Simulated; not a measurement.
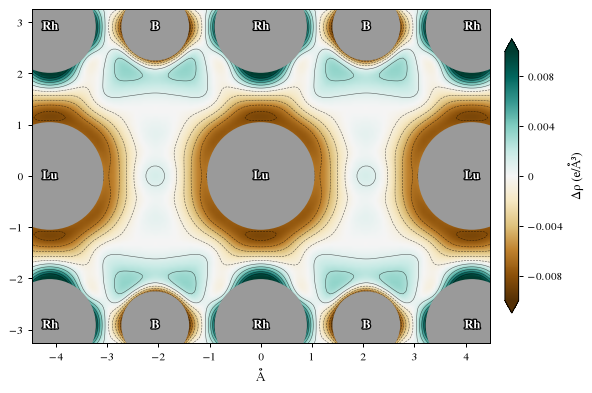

LuBRh₃: difference of two self-consistent densities at the same geometry, ρ(r2SCAN) − ρ(PBE), on the (110) plane of the conventional cell. Grey discs cover the cores, where the PAW densities can't be compared. Cores are masked to 1.0 Å (Lu), 0.7 Å (B) and 0.9 Å (Rh).

Space group Pm-3m.

Both runs: unnamed code, scalar-relativistic, plane waves and PAW, same cutoff, k-points and PAW files (made with PBE).

### How does the change of level move the electrons?

Against PBE, and outside the masked cores, the largest gain lies at the edge of the masked core of Rh, and the largest loss, 0.008 e/Å³, lies 1.2 Å from a lutetium nucleus and 1.7 Å from a rhodium one. Bader charges are Lu +1.61, B −0.02 and Rh −0.53 e with PBE and Lu +1.71, B −0.02 and Rh −0.56 e with r2SCAN. Among metals such charges hang on how the charge between the atoms is shared out. At this volume the pressure is 8 GPa with PBE and 3 GPa with r2SCAN.

Run times: of two timed runs behind this (inputs of 5 atoms), the shorter took 36 s of wall time and the longer 42 s, on 2 threads of Intel Xeon Platinum 8259CL (Skylake/Cascade Lake). The hosts were shared, and the program was a development build.
